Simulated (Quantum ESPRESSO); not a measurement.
# Band-structure run, with input and output: ZnO (part 2 of 2)

The same run, continued: ZnO (P6₃mc, 4 atoms in the cell); Kohn-Sham DFT of a periodic cell, PBEsol, GBRV 1.5 PBEsol, no spin polarisation (Quantum ESPRESSO 7.5); cutoff 612.26 eV, 9×9×5 k-mesh, fermi-dirac of 0.05 eV. The structure derives from an entry of the Crystallography Open Database.

Geometry of the input (Å; fractional positions):
```
3.2493  0.0000  0.0000
-1.6247  2.8140  0.0000
0.0000  0.0000  5.2057
Zn 0.6667  0.3333  0.0000
Zn 0.3333  0.6667  0.5000
O  0.3333  0.6667  0.8790
O  0.6667  0.3333  0.3790
```

### Log, continued
```
  -114.4364-114.4362 -68.7953 -68.7930 -68.7923 -68.7918 -68.7918 -68.7912
    -9.0796  -8.4706   2.6975   3.0249   3.0592   3.1574   3.3369   3.3904
     4.0150   4.1237   4.3493   4.4791   4.6015   6.3901   7.1284   7.2515
     8.2395   8.3342  11.5181  15.3647  16.7424  18.5179  20.4648  21.8255
    22.0274  22.8120  23.9849  26.0545

          k = 0.0000 0.2566 0.1248 (  1644 PWs)   bands (ev):

  -114.4364-114.4362 -68.7951 -68.7932 -68.7922 -68.7918 -68.7917 -68.7913
    -9.0226  -8.5296   2.6505   2.8640   3.0773   3.1259   3.2736   3.3002
     4.0751   4.1482   4.3308   4.3938   5.1345   6.4959   6.9770   7.3602
     8.1541   8.2347  11.8053  14.8217  17.0796  18.6124  20.3129  21.4923
    21.8261  22.5778  24.0038  26.6802

          k = 0.0000 0.2566 0.2497 (  1640 PWs)   bands (ev):

  -114.4363-114.4363 -68.7945 -68.7938 -68.7920 -68.7919 -68.7915 -68.7914
    -8.8719  -8.6834   2.5733   2.6247   3.1236   3.1321   3.1774   3.2162
     4.1918   4.2093   4.2790   4.3075   5.8985   6.4232   7.1052   7.6380
     7.7282   7.9712  12.6287  13.7469  17.7796  18.5263  20.0262  20.5381
    21.9110  22.1795  24.9553  26.3754

          k = 0.0000 0.3849 0.0000 (  1636 PWs)   bands (ev):

  -114.4363-114.4362 -68.7949 -68.7932 -68.7929 -68.7925 -68.7919 -68.7913
    -8.8421  -8.4041   2.6127   2.9735   3.1404   3.3286   3.5450   3.6495
     4.0223   4.1888   4.3636   4.4904   4.7762   5.4667   6.3727   6.7568
     7.8278   8.0484  12.8534  16.1196  16.4809  17.3552  19.6223  20.9633
    21.9538  22.6259  24.4167  26.8092

          k = 0.0000 0.3849 0.1248 (  1639 PWs)   bands (ev):

  -114.4363-114.4362 -68.7948 -68.7935 -68.7928 -68.7924 -68.7919 -68.7914
    -8.7990  -8.4442   2.5637   2.8240   3.1698   3.2930   3.4787   3.4948
     4.0833   4.2037   4.3430   4.4504   5.1036   5.6736   6.3392   6.8922
     7.8497   7.9323  12.9525  15.3854  16.9547  17.4284  19.5750  21.0936
    21.9735  22.5218  23.5751  27.0275

          k = 0.0000 0.3849 0.2497 (  1636 PWs)   bands (ev):

  -114.4363-114.4362 -68.7945 -68.7941 -68.7925 -68.7924 -68.7917 -68.7916
    -8.6871  -8.5513   2.4971   2.5745   3.2545   3.2786   3.3383   3.3772
     4.2155   4.2434   4.2955   4.3485   5.4452   5.7074   6.8677   7.2297
     7.5839   7.6242  13.4306  14.3452  17.3507  17.5343  19.6723  20.4996
    22.0769  22.2889  24.0088  25.7737

          k = 0.0000 0.5132 0.0000 (  1622 PWs)   bands (ev):

  -114.4363-114.4362 -68.7945 -68.7934 -68.7933 -68.7928 -68.7920 -68.7914
    -8.6545  -8.3871   2.6637   2.9016   3.1779   3.5067   3.6010   3.7068
     4.1363   4.2723   4.3766   4.5194   4.7841   5.1891   5.8564   6.4032
     7.4273   7.8488  14.0653  15.6522  16.1775  17.0981  19.2580  20.8805
    21.7741  22.7502  24.4763  27.0731

          k = 0.0000 0.5132 0.1248 (  1625 PWs)   bands (ev):

  -114.4363-114.4362 -68.7946 -68.7938 -68.7931 -68.7927 -68.7920 -68.7914
    -8.6260  -8.4093   2.5968   2.7580   3.2165   3.4608   3.5420   3.6412
     4.2060   4.2776   4.3561   4.4909   4.7970   5.2010   6.1935   6.5625
     7.5392   7.7222  13.9271  15.2609  16.5311  17.1552  19.1639  21.0960
    21.8533  22.6435  23.4593  27.1600

          k = 0.0000 0.5132 0.2497 (  1624 PWs)   bands (ev):

  -114.4363-114.4362 -68.7946 -68.7943 -68.7927 -68.7926 -68.7918 -68.7916
    -8.5541  -8.4711   2.4959   2.5411   3.3271   3.4317   3.4651   3.4872
     4.2939   4.3179   4.3211   4.4150   4.9136   5.0727   6.9472   6.9510
     7.3847   7.4992  13.9815  14.5603  16.9272  17.1499  19.4341  20.4536
    22.0751  22.3773  23.8018  25.7131

          k = 0.1111 0.1925 0.0000 (  1653 PWs)   bands (ev):

  -114.4365-114.4362 -68.7954 -68.7930 -68.7921 -68.7918 -68.7916 -68.7912
    -9.1378  -8.4916   2.7702   2.9629   3.0703   3.1137   3.2954   3.3034
     4.0437   4.1069   4.3443   4.4661   4.5793   6.8003   7.0668   7.5352
     8.3317   8.3610  11.1856  15.0925  16.7821  19.0386  20.6174  21.7476
    22.0455  23.5125  24.3229  24.4250

          k = 0.1111 0.1925 0.1248 (  1647 PWs)   bands (ev):

  -114.4364-114.4363 -68.7952 -68.7932 -68.7920 -68.7918 -68.7915 -68.7913
    -9.0778  -8.5548   2.7191   2.8447   3.0578   3.0643   3.2203   3.2618
     4.0905   4.1387   4.3269   4.3812   5.1115   6.9208   6.9886   7.5018
     8.2354   8.2630  11.5259  14.6024  17.1047  19.1133  20.6701  21.1778
    21.5994  22.8659  24.8941  25.3045

          k = 0.1111 0.1925 0.2497 (  1640 PWs)   bands (ev):

  -114.4364-114.4363 -68.7945 -68.7938 -68.7918 -68.7918 -68.7915 -68.7914
    -8.9189  -8.7190   2.6217   2.6373   3.0642   3.0789   3.1555   3.1889
     4.1950   4.2049   4.2765   4.3018   5.9403   6.5967   7.2863   7.6782
     7.8439   8.0074  12.4235  13.5619  17.8793  18.8760  20.2328  20.4618
    21.6768  22.1540  26.1489  26.2504

          k = 0.1111 0.3208 0.0000 (  1637 PWs)   bands (ev):

  -114.4364-114.4362 -68.7950 -68.7931 -68.7926 -68.7923 -68.7919 -68.7913
    -8.9247  -8.4226   2.6889   2.9677   3.1154   3.2384   3.4820   3.5834
     3.9957   4.1414   4.3573   4.4942   4.7315   5.9155   6.4624   6.8818
     8.0006   8.0328  12.4634  16.0199  16.7970  17.8019  19.7546  20.8429
    21.4633  23.2245  24.3245  25.5076

          k = 0.1111 0.3208 0.1248 (  1642 PWs)   bands (ev):

  -114.4364-114.4362 -68.7949 -68.7934 -68.7925 -68.7922 -68.7919 -68.7914
    -8.8763  -8.4697   2.6363   2.8462   3.1178   3.2054   3.3953   3.4395
     4.0630   4.1799   4.3381   4.4396   5.1758   6.0709   6.4518   6.9257
     7.9027   7.9944  12.6442  15.3818  17.1061  17.8993  19.8866  20.6427
    21.2101  23.1913  24.1662  25.9432

          k = 0.1111 0.3208 0.2497 (  1642 PWs)   bands (ev):

  -114.4363-114.4363 -68.7945 -68.7940 -68.7923 -68.7922 -68.7917 -68.7916
    -8.7497  -8.5942   2.5560   2.6146   3.1527   3.1846   3.2927   3.3435
     4.1981   4.2311   4.2924   4.3392   5.7009   6.0374   6.9021   7.1979
     7.5810   7.6819  13.2736  14.2895  17.5876  17.9626  19.6989  20.0666
    21.6393  22.4452  25.0175  26.1899

          k = 0.1111 0.4491 0.0000 (  1636 PWs)   bands (ev):

  -114.4363-114.4362 -68.7947 -68.7934 -68.7931 -68.7927 -68.7921 -68.7915
    -8.7061  -8.3855   2.6994   2.9870   3.1501   3.4014   3.6452   3.7021
     4.0773   4.1878   4.3773   4.6077   4.7222   5.3574   6.0202   6.2563
     7.5402   7.7459  13.7930  16.2193  16.4556  17.1567  19.4299  20.5144
    21.0915  22.7243  24.5655  26.8811

          k = 0.1111 0.4491 0.1248 (  1636 PWs)   bands (ev):

  -114.4363-114.4362 -68.7946 -68.7937 -68.7929 -68.7926 -68.7921 -68.7916
    -8.6730  -8.4133   2.6397   2.8479   3.1728   3.3647   3.5416   3.6033
     4.1123   4.2461   4.3625   4.5290   4.8963   5.4876   6.1628   6.4402
     7.5495   7.6863  13.8007  15.6339  16.8463  17.2180  19.2339  20.6007
    21.0609  22.8657  24.2570  26.7850

          k = 0.1111 0.4491 0.2497 (  1632 PWs)   bands (ev):

  -114.4363-114.4362 -68.7945 -68.7942 -68.7926 -68.7925 -68.7919 -68.7917
    -8.5885  -8.4891   2.5517   2.6139   3.2522   3.3265   3.4332   3.4696
     4.2273   4.2743   4.3488   4.4172   5.1389   5.3691   6.7010   6.9727
     7.2342   7.5732  14.0694  14.7848  17.1615  17.2970  19.1742  19.8109
    21.9718  22.7049  24.4429  25.7712

          k = 0.1111 0.5774 0.0000 (  1622 PWs)   bands (ev):

  -114.4363-114.4362 -68.7944 -68.7936 -68.7933 -68.7928 -68.7922 -68.7915
    -8.5978  -8.3908   2.7459   3.0080   3.1619   3.4847   3.6155   3.7675
     4.1319   4.2395   4.3970   4.4367   4.9441   5.1536   5.6849   6.2296
     7.2433   7.6304  14.6964  15.7034  16.1761  17.1046  19.2216  20.8849
    21.0707  22.3289  24.5430  27.6512

          k = 0.1111 0.5774 0.1248 (  1625 PWs)   bands (ev):

  -114.4363-114.4362 -68.7945 -68.7939 -68.7931 -68.7927 -68.7921 -68.7916
    -8.5747  -8.4069   2.6818   2.8414   3.1861   3.4621   3.5725   3.6787
     4.2097   4.2531   4.4004   4.4518   4.8793   5.0814   6.0101   6.4859
     7.3279   7.5428  14.4827  15.4940  16.4584  17.1802  18.9360  20.5487
    21.4589  22.5194  24.2525  27.3288

          k = 0.1111 0.5774 0.2497 (  1637 PWs)   bands (ev):

  -114.4363-114.4362 -68.7946 -68.7944 -68.7928 -68.7926 -68.7920 -68.7918
    -8.5173  -8.4530   2.5750   2.6130   3.2786   3.4066   3.5183   3.5364
     4.2656   4.2679   4.4491   4.4716   4.8642   4.9516   6.5368   7.0377
     7.0961   7.5110  14.4446  14.9303  16.8669  17.1543  18.9285  19.6753
    22.3370  22.6720  24.3036  25.7069

          k = 0.2222 0.3849 0.0000 (  1643 PWs)   bands (ev):

  -114.4363-114.4362 -68.7947 -68.7934 -68.7929 -68.7927 -68.7922 -68.7917
    -8.7268  -8.3854   2.8382   2.8956   3.2266   3.3160   3.6549   3.7400
     3.9853   4.1465   4.3784   4.6079   4.7693   5.7075   5.8045   6.1602
     7.5638   7.6343  13.7705  16.2482  17.1832  17.2452  19.4791  20.1739
    20.2536  23.2899  24.0402  26.4241

          k = 0.2222 0.3849 0.1248 (  1641 PWs)   bands (ev):

  -114.4363-114.4362 -68.7947 -68.7937 -68.7927 -68.7926 -68.7922 -68.7917
    -8.6919  -8.4153   2.7549   2.8430   3.2188   3.2480   3.5151   3.5906
     4.0620   4.2355   4.3664   4.5432   5.0108   5.7264   6.1543   6.1844
     7.4160   7.7093  13.8523  15.8537  17.2347  17.3217  19.3856  19.7369
    20.5729  23.8094  24.0600  26.0809

          k = 0.2222 0.3849 0.2497 (  1628 PWs)   bands (ev):

  -114.4363-114.4362 -68.7945 -68.7942 -68.7925 -68.7924 -68.7919 -68.7918
    -8.6026  -8.4967   2.6352   2.6750   3.2042   3.2169   3.4149   3.4643
     4.2041   4.2660   4.3588   4.4288   5.3159   5.5693   6.5009   6.8176
     7.1472   7.5978  14.2366  15.0069  17.4232  17.4717  18.9567  19.0587
    21.7790  23.1599  24.9367  25.9650

          k = 0.2222 0.5132 0.0000 (  1637 PWs)   bands (ev):

  -114.4363-114.4362 -68.7943 -68.7936 -68.7931 -68.7928 -68.7925 -68.7919
    -8.5622  -8.3941   2.8534   3.1170   3.3080   3.3765   3.7400   3.8325
     4.0945   4.1154   4.3898   4.4385   4.8689   5.2194   5.4290   6.2113
     7.0996   7.2952  15.0945  16.2027  16.5442  17.0670  19.3578  19.9132
    20.7502  22.3063  23.7204  28.0388

          k = 0.2222 0.5132 0.1248 (  1631 PWs)   bands (ev):

  -114.4363-114.4362 -68.7944 -68.7939 -68.7929 -68.7926 -68.7924 -68.7919
    -8.5426  -8.4064   2.8287   2.9974   3.1738   3.3827   3.6529   3.6960
     4.1098   4.2198   4.4064   4.5414   4.8387   5.2676   5.5360   6.5171
     7.0263   7.3728  15.0610  16.0418  16.6917  17.1813  18.6336  19.3706
    21.3696  22.8957  24.2077  27.1296

          k = 0.2222 0.5132 0.2497 (  1634 PWs)   bands (ev):

  -114.4362-114.4362 -68.7944 -68.7943 -68.7927 -68.7926 -68.7922 -68.7921
    -8.4947  -8.4425   2.7372   2.7791   3.1666   3.2921   3.5721   3.5791
     4.1845   4.2227   4.4863   4.5756   4.9306   5.1132   6.0113   6.5459
     7.1814   7.4937  15.1768  15.6180  16.9732  17.2943  18.0006  18.5022
    22.5936  23.5850  24.6916  25.6239

          k = 0.3333 0.5774 0.0000 (  1632 PWs)   bands (ev):

  -114.4362-114.4362 -68.7940 -68.7940 -68.7930 -68.7927 -68.7927 -68.7920
    -8.4515  -8.4515   2.8802   3.2683   3.2683   3.6380   3.9029   3.9029
     4.0355   4.1781   4.2041   4.2041   4.8624   5.1202   5.1202   6.7185
     6.7185   6.9265  16.2019  16.2864  16.2864  16.6721  19.3868  19.3868
    21.5890  22.3277  22.3277  29.7161

          k = 0.3333 0.5774 0.1248 (  1632 PWs)   bands (ev):

  -114.4362-114.4362 -68.7942 -68.7942 -68.7929 -68.7926 -68.7926 -68.7922
    -8.4475  -8.4475   2.9201   3.1251   3.1251   3.4884   3.7653   3.7653
     4.0611   4.1673   4.4129   4.4129   5.0571   5.0571   5.1047   6.7328
     6.9668   6.9668  16.2888  16.3423  16.3423  16.6544  18.6146  18.6146
    22.0108  23.1761  23.1761  27.7718

          k = 0.3333 0.5774 0.2497 (  1620 PWs)   bands (ev):

  -114.4362-114.4362 -68.7943 -68.7943 -68.7926 -68.7923 -68.7923 -68.7923
    -8.4410  -8.4410   2.9095   2.9095   3.0411   3.2403   3.6917   3.6917
     4.0998   4.1382   4.6154   4.6154   4.9543   4.9543   5.6399   6.2426
     7.3512   7.3512  16.4589  16.5283  16.5283  16.5897  17.5925  17.5925
    23.2684  24.3582  24.3582  25.2718

     the Fermi energy is     9.0548 ev

!    total energy              =    -987.07315074 Ry
     estimated scf accuracy    <          6.5E-10 Ry
     smearing contrib. (-TS)   =      -0.00000054 Ry
     internal energy E=F+TS    =    -987.07315020 Ry

     The total energy is F=E-TS. E is the sum of the following terms:
     one-electron contribution =    -805.60352626 Ry
     hartree contribution      =     424.01882053 Ry
     xc contribution           =     -98.06230976 Ry
     ewald contribution        =    -507.42613471 Ry

     convergence has been achieved in   8 iterations

     Forces acting on atoms (cartesian axes, Ry/au):

     atom    1 type  1   force =     0.00000000    0.00000000   -0.00251276
     atom    2 type  1   force =     0.00000000   -0.00000000   -0.00251276
     atom    3 type  2   force =     0.00000000    0.00000000    0.00251276
     atom    4 type  2   force =     0.00000000    0.00000000    0.00251276

     Total force =     0.005026     Total SCF correction =     0.000003

     Computing stress (Cartesian axis) and pressure

          total   stress  (Ry/bohr**3)                   (kbar)     P=      -13.23
  -0.00012762  -0.00000000   0.00000000          -18.77       -0.00        0.00
  -0.00000000  -0.00012762   0.00000000           -0.00      -18.77        0.00
   0.00000000   0.00000000  -0.00001450            0.00        0.00       -2.13

=------------------------------------------------------------------------------=
   JOB DONE.
=------------------------------------------------------------------------------=
```

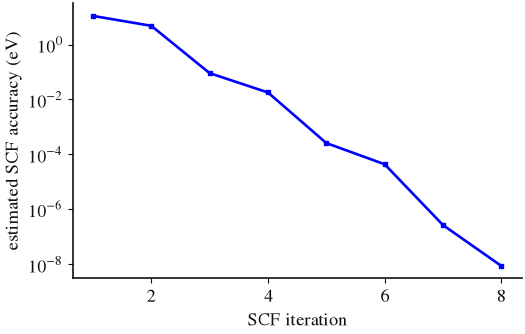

*Convergence of the self-consistent field: estimated SCF accuracy against the iteration.*

The field takes 8 iterations in all.

### Results in brief

```json
{"quantity": "outcome", "value": "converged"}
{"quantity": "space group (tolerance 0.01 Å)", "value": "P6₃mc (186)"}
{"quantity": "electrons treated", "value": "52"}
{"quantity": "free energy", "value": "−13429.8144 eV"}
{"quantity": "Fermi energy", "value": "9.055 eV"}
{"quantity": "gap on the k-point mesh", "value": "0.72 eV"}
{"quantity": "gap on the band path", "value": "0.72 eV"}
{"quantity": "pressure", "value": "−1.32 GPa"}
{"quantity": "largest force (length of the vector)", "value": "0.065 eV/Å"}
{"quantity": "wall time", "value": "43 s"}
{"quantity": "peak memory", "value": "0.2 GiB"}
```

Hardware: one thread of Intel Xeon Platinum 8581C (Emerald Rapids). The host was shared with other jobs.
